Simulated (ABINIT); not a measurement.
**Positron calculation, with input and output: Ti3Al (part 1 of 2)**

Ti3Al (4 atoms in the cell), computed with Kohn-Sham DFT of a periodic cell, LDA, JTH PAW LDA v2.0, no spin polarisation (ABINIT 10.8.3).

The structure derives from a Materials Project entry. The geometry was changed: volume scaled by 1.08.

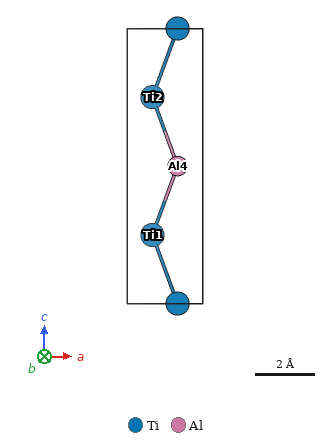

**Figure 1.** The input geometry (ball-and-stick view of the cell of the calculation, along the b axis; atoms are numbered from 1 in the order of the input). An atom can appear more than once, as a periodic image.

### Input file
```
ndtset 2

pp_dirpath "./"
pseudos "Ti.LDA_PW-JTH.xml, Al.LDA_PW-JTH.xml"

acell 3*1.0
rprim
     5.6760117566     0.0000000000     0.0000000000
    -2.8380058783     4.9155703734     0.0000000000
     0.0000000000     0.0000000000    17.8883634105
ntypat 2
znucl 22 13
natom 4
typat 1 1 1 2
chkprim 0
chksymtnons 0
tolsym 1.0e-6
xred
            1/3            2/3   0.2494060000
            1/3            2/3   0.7505940000
            2/3            1/3            0.0
            2/3            1/3            1/2

ecut 15.0
pawecutdg 30.0

ixc 7

nstep 80

iomode 3
prteig 0
prtebands 0
prtwf 0

kptopt1 1
ngkpt1 7 7 2
nshiftk1 1
shiftk1 0.0 0.0 0.0
nband1 24
occopt1 3
tsmear1 0.00499791
tolvrs1 1.0e-10
prtden1 1

positron2 1
ixcpositron2 11
getden2 1
kptopt2 0
nkpt2 1
kpt2 0.0 0.0 0.0
nband2 1
occopt2 2
occ2 1.0
posocc2 1.0
toldfe2 1.0e-7
nline2 10
nnsclo2 2
optforces2 0
optstress2 0
prtden2 0
```

Command:
```bash
abinit run.abi > log 2>&1
```

### Log
```
.Version 10.8.3 of ABINIT
 DATASET    1 : space group P-6 m 2 (#187); Bravais hP (primitive hexag.)
================================================================================
 Values of the parameters that define the memory need for DATASET  1.
     intxc =       0    ionmov =       0      iscf =      17    lmnmax =      18
     lnmax =       6     mgfft =      64  mpssoang =       3    mqgrid =    4411
     natom =       4  nloc_mem =       2    nspden =       1   nspinor =       1
    nsppol =       1      nsym =      12    n1xccc =       1    ntypat =       2
    occopt =       3   xclevel =       1
       mpw =        1412          nfft =       25600          nkpt =          16
 PAW method is used; the additional fine FFT grid is defined by:
   mgfftf=        90    nfftf =     81000
================================================================================
================================================================================

 DATASET    2 : space group P-6 m 2 (#187); Bravais hP (primitive hexag.)
================================================================================
 Values of the parameters that define the memory need for DATASET  2.
     intxc =       0    ionmov =       0      iscf =      17    lmnmax =      18
     lnmax =       6     mgfft =      64  mpssoang =       3    mqgrid =    4411
     natom =       4  nloc_mem =       2    nspden =       1   nspinor =       1
    nsppol =       1      nsym =      12    n1xccc =       1    ntypat =       2
    occopt =       2   xclevel =       1
       mpw =         688          nfft =       25600          nkpt =           1
 PAW method is used; the additional fine FFT grid is defined by:
   mgfftf=        90    nfftf =     81000
================================================================================
================================================================================

--------------------------------------------------------------------------------
------------- Echo of variables that govern the present computation ------------
--------------------------------------------------------------------------------
 -outvars: echo values of preprocessed input variables --------
            acell      1.0000000000E+00  1.0000000000E+00  1.0000000000E+00 Bohr
              amu      4.78800000E+01  2.69815390E+01
          chkprim           0
      chksymtnons           0
             ecut      1.50000000E+01 Hartree
           getden1          0
           getden2          1
              ixc           7
      ixcpositron1          1
      ixcpositron2         11
           jdtset        1    2
           kptopt1          1
           kptopt2          0
         kptrlatt        7    0    0      0    7    0      0    0    2
          kptrlen1     3.57767268E+01
          kptrlen2     3.00000000E+01
            natom           4
            nband1         24
            nband2          1
           ndtset           2
            ngfft          20      20      64
          ngfftdg          30      30      90
             nkpt1         16
             nkpt2          1
            nline1          4
            nline2         10
           nnsclo1          0
           nnsclo2          2
            nstep          80
             nsym          12
           ntypat           2
           occopt1          3
           occopt2          2
        optforces1          2
        optforces2          0
        optstress1          1
        optstress2          0
        pawecutdg      3.00000000E+01 Hartree
         positron1          0
         positron2          1
           prtden1          1
           prtden2          0
        prtebands           0
           prteig           0
            prtwf           0
            rprim      5.6760117566E+00  0.0000000000E+00  0.0000000000E+00
                      -2.8380058783E+00  4.9155703734E+00  0.0000000000E+00
                       0.0000000000E+00  0.0000000000E+00  1.7888363410E+01
           shiftk1     0.00000000E+00  0.00000000E+00  0.00000000E+00
           shiftk2     5.00000000E-01  5.00000000E-01  5.00000000E-01
          spgroup         187
           toldfe1     0.00000000E+00 Hartree
           toldfe2     1.00000000E-07 Hartree
           tolsym      1.00000000E-06
           tolvrs1     1.00000000E-10
           tolvrs2     0.00000000E+00
           tsmear1     4.99791000E-03 Hartree
           tsmear2     1.00000000E-02 Hartree
            typat      1  1  1  2
           useylm           1
           xangst      2.2755901163E-17  1.7341385456E+00  2.3609056908E+00
                       2.2755901163E-17  1.7341385456E+00  7.1052085599E+00
                       1.5018080342E+00  8.6706927281E-01  0.0000000000E+00
                       1.5018080342E+00  8.6706927281E-01  4.7330571254E+00
            xcart      4.3002420946E-17  3.2770469156E+00  4.4614651648E+00
                       4.3002420946E-17  3.2770469156E+00  1.3426898246E+01
                       2.8380058783E+00  1.6385234578E+00  0.0000000000E+00
                       2.8380058783E+00  1.6385234578E+00  8.9441817052E+00
             xred      3.3333333333E-01  6.6666666667E-01  2.4940600000E-01
                       3.3333333333E-01  6.6666666667E-01  7.5059400000E-01
                       6.6666666667E-01  3.3333333333E-01  0.0000000000E+00
                       6.6666666667E-01  3.3333333333E-01  5.0000000000E-01
            znucl       22.00000   13.00000

================================================================================

 chkinp: Checking input parameters for consistency, jdtset=   1.

 chkinp: Checking input parameters for consistency, jdtset=   2.

================================================================================
== DATASET  1 ==================================================================

--- !DatasetInfo
iteration_state: {dtset: 1, }
dimensions: {natom: 4, nkpt: 16, mband: 24, nsppol: 1, nspinor: 1, nspden: 1, mpw: 1412, }
cutoff_energies: {ecut:  15.0, pawecutdg:  30.0, }
electrons: {nelect:   3.90000000E+01, charge:   0.00000000E+00, occopt:   3.00000000E+00, tsmear:   4.99791000E-03, }
meta: {optdriver: 0, ionmov: 0, optcell: 0, iscf: 17, paral_kgb: 0, }
...

 Exchange-correlation functional for the present dataset will be:
  LDA: Perdew-Wang 92 LSD fit to Ceperley-Alder data - ixc=7
  J.P.Perdew and Y.Wang, PRB 45, 13244 (1992)

 Real(R)+Recip(G) space primitive vectors, cartesian coordinates (Bohr,Bohr^-1):
 R(1)=  5.6760118  0.0000000  0.0000000  G(1)=  0.1761800  0.1017176  0.0000000
 R(2)= -2.8380059  4.9155704  0.0000000  G(2)=  0.0000000  0.2034352  0.0000000
 R(3)=  0.0000000  0.0000000 17.8883634  G(3)=  0.0000000  0.0000000  0.0559023
 Unit cell volume ucvol=  4.9910028E+02 bohr^3
 Angles (23,13,12)=  9.00000000E+01  9.00000000E+01  1.20000000E+02 degrees

 Coarse grid specifications (used for wave-functions):

 getcut: wavevector=  0.0000  0.0000  0.0000  ngfft=  20  20  64
         ecut(hartree)=     15.000   => boxcut(ratio)=   2.02104

 Fine grid specifications (used for densities):

 getcut: wavevector=  0.0000  0.0000  0.0000  ngfft=  30  30  90
         ecut(hartree)=     30.000   => boxcut(ratio)=   2.04054

--- Pseudopotential description ------------------------------------------------
- pspini: atom type   1  psp file is ./Ti.LDA_PW-JTH.xml
 Pseudopotential format is: paw10
 basis_size (lnmax)=  6 (lmn_size= 18), orbitals=   0   0   1   1   2   2
 Spheres core radius: rc_sph= 2.30802695
 Shapefunction is BESSEL type: shapef(r,l)=aa(1,l)*jl(q(1,l)*r)+aa(2,l)*jl(q(2,l)*r)
 Radius for shape functions =  2.01037111
 Compensation charge density is not taken into account in XC energy/potential

- pspini: atom type   2  psp file is ./Al.LDA_PW-JTH.xml
 Pseudopotential format is: paw10
 basis_size (lnmax)=  4 (lmn_size=  8), orbitals=   0   0   1   1
 Spheres core radius: rc_sph= 1.90363307
 Shapefunction is SIN type: shapef(r)=[sin(pi*r/rshp)/(pi*r/rshp)]**2
 Radius for shape functions =  1.60786206
 Compensation charge density is not taken into account in XC energy/potential

   2.73071147E+03                                ecore*ucvol(ha*bohr**3)
--------------------------------------------------------------------------------

================================================================================

--- !BeginCycle
iteration_state: {dtset: 1, }
solver: {iscf: 17, nstep: 80, nline: 4, wfoptalg: 10, }
tolerances: {tolvrs: 1.00E-10, }
...

     iter   Etot(hartree)      deltaE(h)  residm     nres2
 ETOT  1  -176.70757815427    -1.767E+02 5.869E+00 1.448E+01
 ETOT  2  -178.32184165767    -1.614E+00 3.287E-02 2.846E+00
 ETOT  3  -178.36333459103    -4.149E-02 5.907E-02 2.322E+01
 ETOT  4  -178.31623323236     4.710E-02 3.395E-02 4.034E-01
 ETOT  5  -178.31970967069    -3.476E-03 1.849E-02 1.311E-01
 ETOT  6  -178.31951269314     1.970E-04 2.872E-03 5.908E-02
 ETOT  7  -178.31943388089     7.881E-05 3.527E-03 1.670E-02
 ETOT  8  -178.31940480601     2.907E-05 1.108E-03 3.280E-04
 ETOT  9  -178.31940840506    -3.599E-06 2.836E-03 2.584E-04
 ETOT 10  -178.31940826321     1.418E-07 4.658E-04 6.417E-06
 ETOT 11  -178.31940860162    -3.384E-07 7.393E-04 1.723E-05
 ETOT 12  -178.31940868791    -8.629E-08 2.178E-04 8.466E-08
 ETOT 13  -178.31940875088    -6.297E-08 2.824E-04 7.799E-08
 ETOT 14  -178.31940878187    -3.100E-08 7.049E-05 9.339E-09
 ETOT 15  -178.31940879396    -1.208E-08 4.621E-05 3.316E-09
 ETOT 16  -178.31940879902    -5.061E-09 2.926E-05 9.551E-10
 ETOT 17  -178.31940880126    -2.246E-09 1.178E-05 3.055E-10
 ETOT 18  -178.31940880238    -1.117E-09 1.445E-05 9.031E-11

 At SCF step   18       nres2   =  9.03E-11 < tolvrs=  1.00E-10 =>converged.

 Cartesian components of stress tensor (hartree/bohr^3)
  sigma(1 1)=  4.32611387E-04  sigma(3 2)=  0.00000000E+00
  sigma(2 2)=  4.32611387E-04  sigma(3 1)=  0.00000000E+00
  sigma(3 3)=  4.50381084E-04  sigma(2 1)=  0.00000000E+00

--- !ResultsGS
iteration_state: {dtset: 1, }
comment   : Summary of ground state results
lattice_vectors:
- [  5.6760118,   0.0000000,   0.0000000, ]
- [ -2.8380059,   4.9155704,   0.0000000, ]
- [  0.0000000,   0.0000000,  17.8883634, ]
lattice_lengths: [   5.67601,    5.67601,   17.88836, ]
lattice_angles: [ 90.000,  90.000, 120.000, ] # degrees, (23, 13, 12)
lattice_volume:   4.9910028E+02
convergence: {deltae: -1.117E-09, res2:  9.031E-11, residm:  1.445E-05, diffor: null, }
etotal    :  -1.78319409E+02
entropy   :   0.00000000E+00
fermie    :   2.51295268E-01
cartesian_stress_tensor: # hartree/bohr^3
- [  4.32611387E-04,   0.00000000E+00,   0.00000000E+00, ]
- [  0.00000000E+00,   4.32611387E-04,   0.00000000E+00, ]
- [  0.00000000E+00,   0.00000000E+00,   4.50381084E-04, ]
pressure_GPa:  -1.2902E+01
xred      :
- [  3.3333E-01,   6.6667E-01,   2.4941E-01, Ti]
- [  3.3333E-01,   6.6667E-01,   7.5059E-01, Ti]
- [  6.6667E-01,   3.3333E-01,   0.0000E+00, Ti]
- [  6.6667E-01,   3.3333E-01,   5.0000E-01, Al]
cartesian_forces: # hartree/bohr
- [  3.70617464E-30,  -4.27952185E-31,  -1.88614248E-03, ]
- [  7.41234927E-31,   1.28385655E-30,   1.88614248E-03, ]
- [ -2.22370478E-30,  -4.27952185E-31,  -0.00000000E+00, ]
- [ -2.22370478E-30,  -4.27952185E-31,  -0.00000000E+00, ]
force_length_stats: {min:   2.26451011E-30, max:   1.88614248E-03, mean:   9.43071241E-04, }
...

 Integrated electronic density in atomic spheres:
 ------------------------------------------------
 Atom  Sphere_radius  Integrated_density
    1        2.30803         10.09424906
    2        2.30803         10.09424906
    3        2.30803         10.11218511
    4        1.90363          0.73779031

================================================================================

 ----iterations are completed or convergence reached----

 Mean square residual over all n,k,spin=   81.657E-09; max=  14.448E-06
 reduced coordinates (array xred) for    4 atoms
       0.333333333333      0.666666666667      0.249406000000
       0.333333333333      0.666666666667      0.750594000000
       0.666666666667      0.333333333333      0.000000000000
       0.666666666667      0.333333333333      0.500000000000
 rms dE/dt=  1.3774E-02; max dE/dt=  3.3740E-02; dE/dt below (all hartree)
    1      -0.000000000000      0.000000000000      0.033740002146
    2      -0.000000000000      0.000000000000     -0.033740002146
    3       0.000000000000      0.000000000000      0.000000000000
    4       0.000000000000      0.000000000000      0.000000000000

 cartesian coordinates (angstrom) at end:
    1      0.00000000000000     1.73413854561903     2.36090569082648
    2      0.00000000000000     1.73413854561903     7.10520855993926
    3      1.50180803418627     0.86706927280951     0.00000000000000
    4      1.50180803418627     0.86706927280951     4.73305712538287
```
